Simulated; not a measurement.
Single-point calculation of Cu

Cu (Fm-3m, 2 atoms in the cell), computed with DFT, PBE, plane waves, PAW, no spin polarisation.

The structure derives from a Materials Project entry. Some settings of this run were made unusual or wrong on purpose.

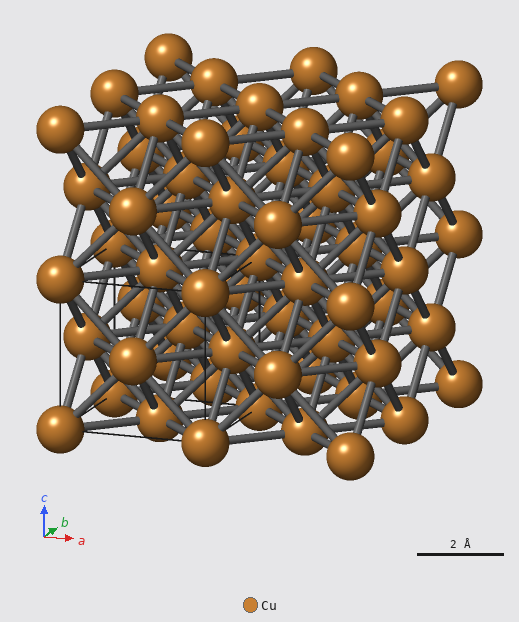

**Figure 1.** The structure (ball-and-stick view of the cell 2 times as large as that of the calculation, set on its symmetry axes, repeated 2 × 2 × 2, seen slightly off an axis). Near neighbours in the crystal (not all of them lie inside the picture): Cu has 12 Cu at 2.57 Å.

Input file
```yaml
crystal:
  lattice:
    - [1.8149014053, 1.8149014053, 0.0]
    - [-1.8149014053, 1.8149014053, 0.0]
    - [0.0, 0.0, 3.6298028106]
  atoms:
    - { symbol: Cu, position: [0.0, 0.0, 0.0] }
    - { symbol: Cu, position: [0.5, 0.5, 0.5] }
basis:
  ecutwfc: 420
kpoints:
  mp_grid: { grid: [20, 19, 15] }
hamiltonian:
  xc: pbe
scf:
  occupations: { method: gaussian, width: 0.1 }
  max_iter: 60
output:
  forces: true
  eigenvalues: true
  stress: true
```

Run as:
```bash
dft run input.yaml --threads 1 --pin off --max-ram 2560MiB --backend cpu --events-out ev --progress --plain --runs-dir out
```

What the program printed
```
Warning: crystal.symmetry: narrowed to the stabiliser of the k-point mesh — unitary ops 32 → 16; excluded 16 operations that carry a point of the 20×19×15 mesh (shift [0, 0, 0]) off the mesh (the run samples exactly the mesh kpoints.mp_grid names, as under crystal.symmetry.detect: false, and its converged state has the mesh's symmetry, not the crystal's; ε∞, the Born charges and the force constants of a linear response (`dielectric:` by the response, `phonons.method: dfpt`) are averaged over those of the crystal's operations that the state keeps within a tolerance, where `mesh_tensors`, `unaveraged_element` or `gamma_mean_max_change_ev_ang2` stands beside them; a row that `dielectric.field_direction` solves alone is averaged likewise, with nothing beside; a Γ-centred mesh of equal divisions is mapped onto itself by every operation and keeps the whole group, as does a half-shifted one under kpoints.further_shifts: images)
Engine: dft, x86_64-unknown-linux-gnu
Pseudopotentials: kind: paw
Pseudopotential: Cu, paw, valence charge 19, recommended cutoff 420 eV (normal), Cu.paw
Functional definition: PBE
  parameter kappa = 0.804
  parameter beta = 0.06672455060314922
  exchange = pbe_x(kappa = kappa, mu = beta*pi^2/3)
  correlation = pbe_c(beta = beta)
Crystal: 2 atoms, lattice volume = 23.912 Å³
Basis set: ecut = 420 eV, 481 PW (Γ), exchange–correlation on 36×36×50 points (8 copies of the dense FFT grid, shifted against one another)
Bands: 23, of which v1, the nominal top of the filled ones, is band 19 counted from 1 (18 counted from 0)
Symmetry: 16 space group operations
k-points: 880 of 5700
Non-local potential: Cu, projectors of the file, l = 0: 3, l = 1: 2, l = 2: 3, l = 3: 1
PAW form: soft (Blöchl's): semilocal exchange-correlation on the pseudo side does not see the compensation charge
PAW one-centre angular grid: Cu, 590 points (default); XC on 64 Gauss nodes
Initial density: superposition of atomic densities (neutral atoms: chi_scale 0, normalization atom), corrected by the library's trained network
Initial wavefunctions: pseudopotential atomic-orbital guess
Functional: x = pbe(κ = 0.804, μ = 0.2195149727645171), c = pbe(β = 0.06672455060314922)
SCF iter   1: F=—  HF=-13250.349237 eV  |F-HF|=—  |Δ(HF+E_count)|=         —  Δρ=7.69e-4  dr2=3.42e-5  ethr=1.77e-3  ⟨swp⟩=4.9  Hψ=73590  notcnv=0
preconditioner: auto → none  [metal: Δε(μ)=0.028 eV  Ē_g=10.616 eV  σ=0.100 eV  W_gap=0.16  n_scr=6 (ndim 8)  ℏωp=35.6 eV  f_vac=0.000  D(μ)=0.66/eV (n_scr^D=2)  sad-step TF]
SCF iter   2: F=—  HF=-13250.349563 eV  |F-HF|=—  |Δ(HF+E_count)|=   3.26e-4  Δρ=5.22e-4  dr2=2.53e-5  ethr=8.99e-8  ⟨swp⟩=3.0  Hψ=54238  notcnv=0
SCF iter   3: F=—  HF=-13250.349589 eV  |F-HF|=—  |Δ(HF+E_count)|=   2.65e-5  Δρ=1.87e-4  dr2=2.45e-6  ethr=6.67e-8  ⟨swp⟩=2.0  Hψ=29739  notcnv=0
iter 4 did not close the SCF: its close was put off for the readings that it lacked (scf_convergence_deferred on its scf_iter line)
SCF iter   4: F=-13250.349593 eV  HF=-13250.349593 eV  |F-HF|=1.00e-7  |Δ(HF+E_count)|=   3.44e-6  Δρ=2.69e-5  dr2=5.13e-8  ethr=6.45e-9  ⟨swp⟩=2.0  Hψ=29860  notcnv=0
iter 5 did not close the SCF: its close was put off for the readings that it lacked (scf_convergence_deferred on its scf_iter line)
SCF iter   5: F=-13250.349593 eV  HF=-13250.349593 eV  |F-HF|=7.71e-10  |Δ(HF+E_count)|=   1.08e-7  Δρ=4.18e-6  dr2=9.95e-10  ethr=1.35e-10  ⟨swp⟩=2.2  Hψ=30234  notcnv=0
SCF iter   6: F=-13250.349593 eV  HF=-13250.349593 eV  |F-HF|=1.82e-12  |Δ(HF+E_count)|=   1.38e-9  Δρ=3.22e-7  dr2=1.07e-11  ethr=2.62e-12  ⟨swp⟩=1.9  Hψ=63969  notcnv=0
SCF 1 converged in 6 iterations: F = -13250.349593 eV  dr2 = 1.07e-11
  greatest PAW one-centre occupation: 1.000 electrons in one spin orbital (limit 2), on the Cu atom at site 1 (counted from 0), in its partial waves of l = 0
SCF converged after 6 iterations
Free energy (F): -13250.349593 eV
Harris-Foulkes:  -13250.349593 eV  (|F-HF|=1.82e-12)
Internal energy: -13250.346282 eV  (E = F + TS)
E sigma→0 (E₀):  -13250.347938 eV
Entropy (-TS):   -0.003310 eV (-1.655 meV/atom)
Fermi energy:    16.514601 eV
--- Per-component energies (eV) ---
  E_band       = -727.458500
  E_kinetic    = 599.578762
  E_local      = -8145.692936  (includes V_loc(G=0)·N_el)
  E_nonlocal   = 779.756870
  E_hartree    = 3586.888020
  E_xc         = -178.968081
  E_vxc        = -230.944366  (∫ρ·V_xc dr)
  E_paw        = -3325.888750  (= ΣΔE_a)
  E_vpaw       = -903.933610  (= ΣTr[D̂ρ^β])
  E_aug_tail   = 0.000488  (compensation charges beyond the density's cutoff)
  E_ewald      = -6566.020654
  E_smearing   = -0.003310  (= −TS)
  E_closure    = 0.000000  (closes the sum)
  Σ components = -13250.349593   (vs F -13250.349593, Δ=0.00e0)
--- Forces (eV/Å), atoms counted from 1 ---
  atom   1  Cu     0.00000000     0.00000000     0.00000000
  atom   2  Cu    -0.00000000     0.00000000    -0.00000000
  max |Σ_I F_I| component: 9.71e-29 eV/Å
--- Stress (GPa, compression-positive) ---
       -0.079605       0.326000       0.000000
        0.326000      -0.079605       0.000000
        0.000000       0.000000      -0.009138
  P = ⅓ Tr σ = -0.0561 GPa (-0.561 kbar)
--- Band table (eV; the first three rows and the last of 880) ---
  k-point 0: bands = ["-96.0428", "-96.0256", "-53.4547", "-53.3994", "-53.3945", "-53.3601", "-53.3574", "-53.3553", "7.1884", "11.6956", "12.1557", "13.5376", "13.5385", "13.5402", "14.3561", "14.3562", "14.9031", "15.0621", "15.0649", "17.9620", "23.5238", "29.4315", "29.4317"]
  k-point 1: bands = ["-96.0427", "-96.0258", "-53.4537", "-53.3989", "-53.3941", "-53.3605", "-53.3585", "-53.3557", "7.2421", "11.6944", "12.1700", "13.5225", "13.5503", "13.5529", "14.3417", "14.3620", "14.8970", "15.0398", "15.0427", "17.6204", "23.9715", "29.5101", "29.5103"]
  k-point 2: bands = ["-96.0421", "-96.0263", "-53.4506", "-53.3977", "-53.3929", "-53.3618", "-53.3617", "-53.3569", "7.4025", "11.6841", "12.2123", "13.4754", "13.5883", "13.5909", "14.2992", "14.3793", "14.8789", "14.9751", "14.9780", "16.8289", "25.0859", "29.7435", "29.7437"]
  k-point 879: bands = ["-96.0256", "-96.0256", "-53.4296", "-53.4296", "-53.4224", "-53.4224", "-53.3968", "-53.3968", "12.4262", "12.4262", "12.9131", "12.9131", "13.1513", "13.1513", "14.3234", "14.3234", "15.0565", "15.0565", "22.0692", "22.0692", "22.9732", "22.9732", "24.8163"]
```

Outcome

| quantity | value |
| --- | --- |
| outcome | converged |
| space group (tolerance 0.01 Å) | Fm-3m (225) |
| electrons treated | 38 |
| free energy | −13250.3496 eV |
| Fermi energy | 16.515 eV |
| gap on the k-point mesh | none (metallic) |
| pressure | −0.06 GPa |
| largest force (length of the vector) | under 0.001 eV/Å |
| hardware | 1 thread of AMD EPYC (Zen 3), 64 GiB of memory available, shared host |
| wall time | 22 s |
| peak memory | 0.68 GiB |

The input was spoiled on purpose: a mesh that breaks the symmetry (`kpoints.mp_grid.grid`). It hardly changed the energy here: the run converged to that of the sound run within 1 meV per atom. The program warns: the k-point mesh lowers the symmetry that the run can use.
